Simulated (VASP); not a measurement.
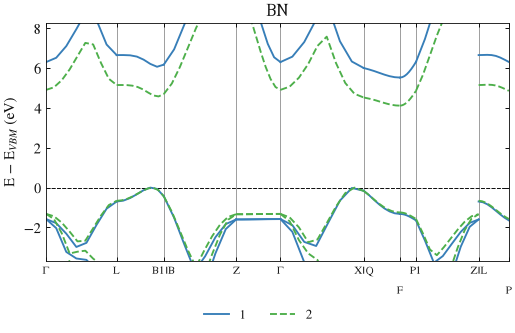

Band structures of BN, space group R3m, 2 atoms in the primitive cell (a = 2.502 Å, c = 10.119 Å (hexagonal axes)), by two methods on the same cell. Each is counted from its own valence-band top.

Which curve is which? The methods: HSE06, PBEsol.

Answer. 1 is HSE06; 2 is PBEsol. HSE06 gives a gap of 5.53 eV along the path and PBEsol gives a gap of 4.12 eV along the path.

Settings. HSE06: VASP PAW PBE potentials, release 64 (N, B), no spin polarisation, no spin-orbit coupling, 6×6×6 k mesh, 520 eV cutoff, Fermi-Dirac smearing of 0.05 eV (VASP 6.6.1). PBEsol: VASP PAW PBE potentials, release 64 (N, B), no spin polarisation, no spin-orbit coupling, 12×12×12 k mesh, 520 eV cutoff, Fermi-Dirac smearing of 0.05 eV (VASP).

In reduced coordinates of the cell that was run, L is (0.5, 0, 0), B1 is (0.5, 0.197, −0.197), B is (0.803, 0.5, 0.197), Z is (0.5, 0.5, 0.5), X is (0.349, 0, −0.349), Q is (0.651, 0.349, 0), F is (0.5, 0.5, 0), P1 is (0.651, 0.651, 0.197) and P is (0.803, 0.349, 0.349). The PAW data sets were made with another functional. The usual form of BN is layered hexagonal. LDA, GGA and most meta-GGA functionals understate gaps. HSE06: the k mesh is coarse, so the values aren't converged, least of all with exact exchange.

Wall-clock times with 2 atoms in the input: PBEsol band structure, 75 s on one MPI rank of Intel Xeon Platinum 8259CL (Skylake/Cascade Lake); HSE06 band structure, 15 min on one MPI rank of AMD EPYC 9R45 (Zen 5). Launch command: `mpirun -np 1 vasp_std > vasp.out`. Each time covers all that its run computed. The hosts were shared, so the times are rough.
